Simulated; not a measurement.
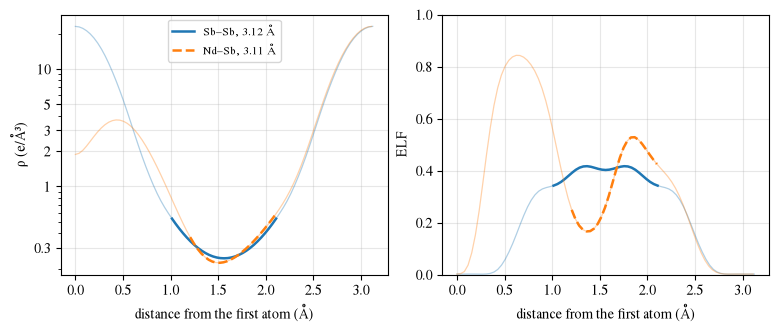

Figure 1: NdSb. Valence electron density and electron localisation function along straight lines between neighbouring atoms. Thin, pale parts lie inside the atomic spheres.

Space group P4/mmm; started from the NdSb prototype; computed pressure about 17 GPa in this cell; the SCF solution may not be the lowest one; Hubbard U of 4 eV on Nd f only; spin-polarised.

Theory: DFT LDA+U, scalar-relativistic, plane waves, PAW.

In a PAW calculation such maps are meaningful between the atoms, not at the nuclei.

### Compare the contacts.

Sb–Sb (3.12 Å): ρ at the midpoint is about 0.24 e/Å³; the ELF is about 0.40 at the midpoint.
Nd–Sb (3.11 Å): ρ is about 0.23 e/Å³ halfway; the ELF peaks at about 0.55 in the valence shell of Sb, 1.2 Å from its nucleus, and drops to about 0.15 between the two atoms: no shared electron pair shows on this line.

Cost: the LDA+U single point behind this (4 atoms in its input) took 22 s of wall time on 4 threads of Arm Neoverse V1, with a peak memory of 0.94 GiB. The host was shared, and the program was a development build.
